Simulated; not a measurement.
Consider MnIn₁₅O₂₄ (cell with a defect).

```cif
data_structure
_symmetry_space_group_name_H-M 'P 1'
_symmetry_Int_Tables_number 1
_cell_length_a 8.1019
_cell_length_b 8.1019
_cell_length_c 8.1019
_cell_angle_alpha 86.966
_cell_angle_beta 86.966
_cell_angle_gamma 86.966
_cell_volume 529.66
loop_
_atom_site_label
_atom_site_type_symbol
_atom_site_fract_x
_atom_site_fract_y
_atom_site_fract_z
_atom_site_occupancy
Mn1 Mn 0.64883 0.64883 0.64883 1
In1 In 0.14325 0.14305 0.64378 1
In2 In 0.14305 0.64378 0.14325 1
In3 In 0.64378 0.14325 0.14305 1
In4 In 0.85623 0.85623 0.85623 1
In5 In 0.36108 0.36074 0.85457 1
In6 In 0.36074 0.85457 0.36108 1
In7 In 0.85457 0.36108 0.36074 1
In8 In 0.35724 0.35724 0.35724 1
In9 In 0.85433 0.85477 0.36070 1
In10 In 0.85477 0.36070 0.85433 1
In11 In 0.36070 0.85433 0.85477 1
In12 In 0.14244 0.14244 0.14244 1
In13 In 0.64192 0.64269 0.14267 1
In14 In 0.64269 0.14267 0.64192 1
In15 In 0.14267 0.64192 0.64269 1
O1 O 0.60139 0.24853 0.39774 1
O2 O 0.10256 0.75041 0.39943 1
O3 O 0.10024 0.25209 0.89774 1
O4 O 0.60428 0.74248 0.89151 1
O5 O 0.24853 0.39774 0.60139 1
O6 O 0.74248 0.89151 0.60428 1
O7 O 0.75041 0.39943 0.10256 1
O8 O 0.25209 0.89774 0.10024 1
O9 O 0.39774 0.60139 0.24853 1
O10 O 0.89774 0.10024 0.25209 1
O11 O 0.89151 0.60428 0.74248 1
O12 O 0.39943 0.10256 0.75041 1
O13 O 0.41560 0.74043 0.60312 1
O14 O 0.89713 0.24674 0.60198 1
O15 O 0.89649 0.74792 0.10298 1
O16 O 0.39891 0.25196 0.10005 1
O17 O 0.60312 0.41560 0.74043 1
O18 O 0.10298 0.89649 0.74792 1
O19 O 0.10005 0.39891 0.25196 1
O20 O 0.60198 0.89713 0.24674 1
O21 O 0.74043 0.60312 0.41560 1
O22 O 0.25196 0.10005 0.39891 1
O23 O 0.24674 0.60198 0.89713 1
O24 O 0.74792 0.10298 0.89649 1
```

Spin-polarised.

Theory: DFT PBE, scalar-relativistic, plane waves, PAW.

Q: What will maps of the valence pseudo-density, electron localisation function and spin density show?

A: Mn–O (2.04 Å): ρ is about 0.56 e/Å³ halfway; the ELF peaks at about 0.85 in the valence shell of O, 0.6 Å from its nucleus, and is about 0.20 at the midpoint: no localised pair shows between them.
In–O (2.15 Å): the density is about 0.53 e/Å³ at the midpoint; the ELF peaks at about 0.80 in the valence shell of O, 0.6 Å from its nucleus, and is about 0.15 at the midpoint: no localised pair shows between them.
Mn–O (2.15 Å): the density is about 0.43 e/Å³ at the midpoint; the ELF peaks at about 0.85 in the valence shell of O, 0.6 Å from its nucleus, and is about 0.20 at the midpoint (no localised pair shows between them).
The largest spin moments sit on Mn: +3.3 μB in one cell of 40 atoms: a single local moment. The cell of the calculation (40 atoms) carries 4.0 μB of net spin moment.

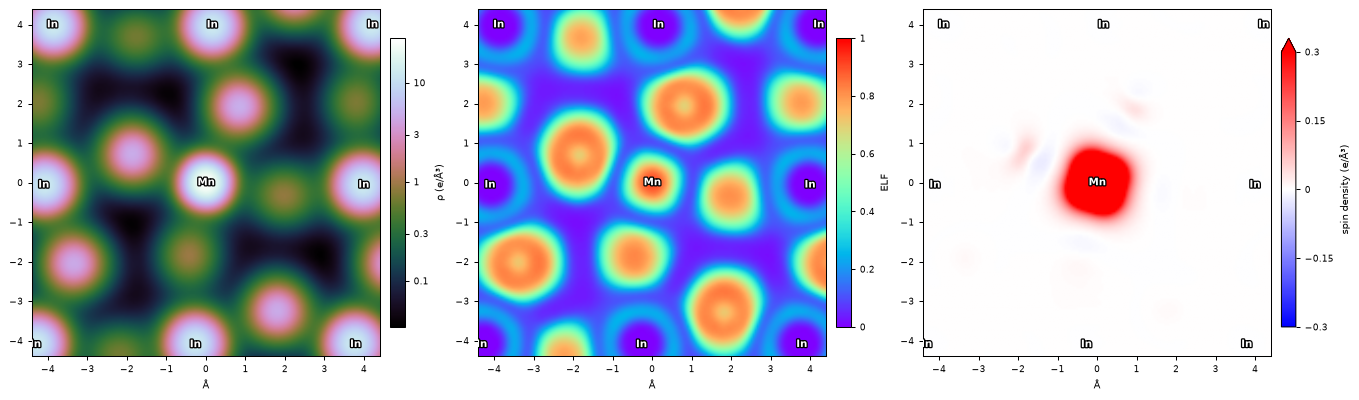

Computed valence pseudo-density, electron localisation function and spin density on the (001) plane of the calculation cell, in this order. Atoms just off the plane (O, 0.4 Å away) can leave unmarked features too.

The density is the valence pseudo-density of a PAW calculation; it isn't the true density close to the nuclei.

Timing: the PBE relaxation behind this (40 atoms in its input) needed 73 s of wall time on 4 threads of Arm Neoverse V2, with a peak memory of 2.4 GiB. The command was `dft run input.yaml --threads 4 --pin off --max-ram 10240MiB --backend cpu --events-out ev --progress --plain --runs-dir out`. The host was shared, and the program was a development build.
